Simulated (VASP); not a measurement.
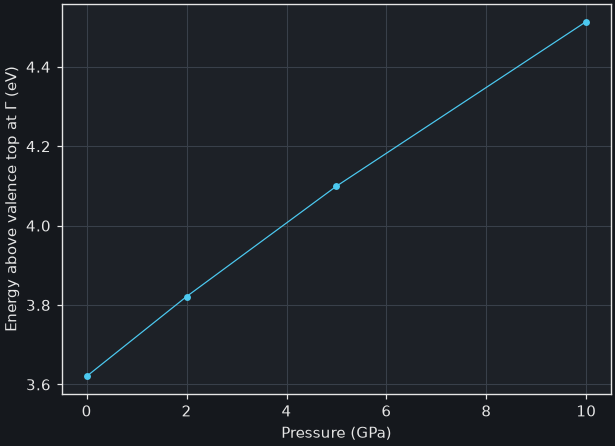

Lowest conduction level at Γ, counted from the valence-band top at Γ.

System: rocksalt MgS, space group Fm-3m, 2 atoms in the primitive cell. Cell and atoms are relaxed at each pressure; at 0 GPa, cubic a = 5.223 Å. VASP 6.6.1; PBE, VASP PAW PBE potentials, release 64 (S, Mg), no spin polarisation, no spin-orbit coupling, 9×9×9 k mesh, 600 eV cutoff, Fermi-Dirac smearing of 0.05 eV.

**How does this level move from 0 GPa to 10 GPa?**

Γ rises by 0.89 eV.

**What is the pressure coefficient?**

A straight line through the points has a slope of +89 at Γ (meV per GPa).

The values:
| pressure | Γ (eV) | volume (Å³/atom) |
| --- | --- | --- |
| 0 GPa | 3.62 | 17.81 |
| 2 GPa | 3.82 | 17.37 |
| 5 GPa | 4.10 | 16.79 |
| 10 GPa | 4.51 | 16.00 |

The smallest gap over all k points computed is 2.88, 2.94, 3.01 and 3.11 eV in turn; it lies up to 1.40 eV under the lowest value plotted. LDA, GGA and most meta-GGA functionals understate gaps. A mesh with an odd division misses points of the zone boundary, where a smaller gap can lie.

Cost: 4 timed runs behind this (PBE cell relaxation; inputs of 2 atoms) took 19 to 33 s of wall time each, on one MPI rank of Intel Xeon 6975P-C (Granite Rapids). Launch command: `mpirun -np 1 vasp_std > vasp.out`. The hosts were shared with other jobs, which can slow a run.
